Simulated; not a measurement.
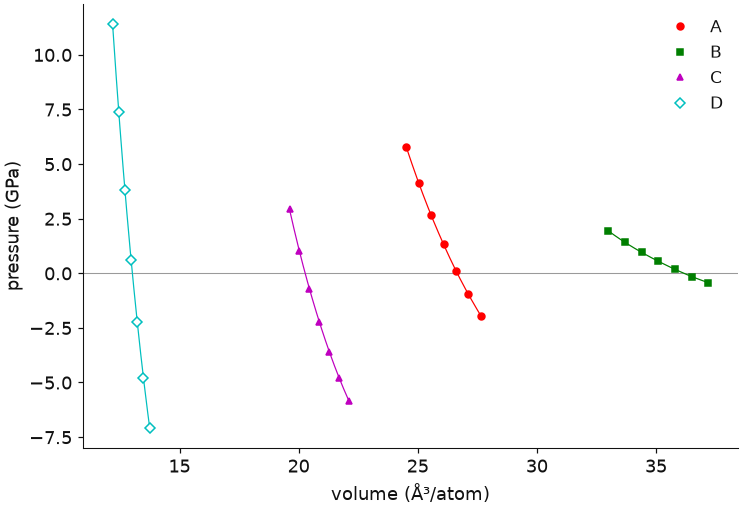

The plot gives the computed pressure against volume, with one curve for each compound, for CdO, CdS, PbS and RbCl (all in space group Fm-3m (No. 225)). The labels are replaced by letters.

How it was computed, with an electronic-structure code: all-electron LAPW DFT, no spin polarisation; energies at scaled volumes of the given cell, shape and fractions fixed, counted from the fit's minimum, third-order Birch-Murnaghan fit. Level: r2SCAN.

- occupations: Fermi–Dirac
- smearing width: 0.05 eV
- potentials: all electron LAPW, scalar relativistic

> Which letter stands for which compound?

A: PbS; B: RbCl; C: CdS; D: CdO.

Keep in mind: spin-orbit coupling left out, heavy elements (PbS).

Timing: 4 timed runs behind this (r2SCAN equation of state; inputs of 2 atoms) needed 29 to 82 s of wall time each, on one thread of various Arm Neoverse and Intel Xeon processors. The hosts were shared, and the program was a development build.
